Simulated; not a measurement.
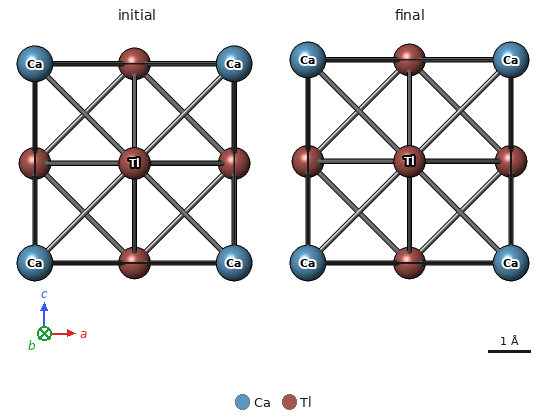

The structure of solid CaTl₃ (set up in Pm-3m) before (left) and after (right) a relaxation, at one scale.

The picture is a ball-and-stick view of the cell of the calculation, seen along the b axis.

The calculation used DFT PBE, scalar-relativistic, plane waves, PAW.

Input
```yaml
crystal:
  lattice:
    - [4.794, 0.0, 0.0]
    - [0.0, 4.794, 0.0]
    - [0.0, 0.0, 4.794]
  atoms:
    - { symbol: Ca, position: [0.0, 0.0, 0.0] }
    - { symbol: Tl, position: [0.0, 0.5, 0.5] }
    - { symbol: Tl, position: [0.5, 0.0, 0.5] }
    - { symbol: Tl, position: [0.5, 0.5, 0.0] }
basis:
  ecutwfc: 420
kpoints:
  mp_grid: { grid: [10, 10, 10] }
hamiltonian:
  xc: pbe
scf:
  occupations: { method: gaussian, width: 0.1 }
output:
  forces: true
  stress: true
  eigenvalues: true
  write_density: true
  write_potential: true
  elf: true
  volumetric_format: npy
relax:
  adjacent_minimum: "off"
  f_tol: 0.005
  max_steps: 80
  cell: { stress_tol: 0.05 }
```

Run as
```bash
dft run input.yaml --threads 1 --pin off --max-ram 2560MiB --backend cpu --events-out ev --progress --plain --runs-dir out
```

Describe what moved and what it gained.

Over 2 accepted moves (3 points after the start) the energy falls by 41.2 meV per cell of the calculation. All forces vanish by symmetry, so only the cell relaxes. The pressure goes from 2.09 to 0.02 GPa. At 1 point the geometry stayed and the basis and grid were re-selected for the new cell (energy shift of 1.5 meV per cell of the calculation at most each time). No atom moves by more than 0.005 Å relative to the cell. Cell: a = b = c 4.794 → 4.888 Å (+2.0 %). Volume +6.0 %. Near-neighbour distances that change, for instance: Tl2–Tl3 3.390 → 3.457 Å, Ca1–Tl2 3.390 → 3.457 Å. The space group stays Pm-3m (No. 221).

The PBE cell relaxation behind this (4 atoms in its input) needed 56 s of wall time on one thread of Arm Neoverse V1. The host was shared, and the program was a development build.
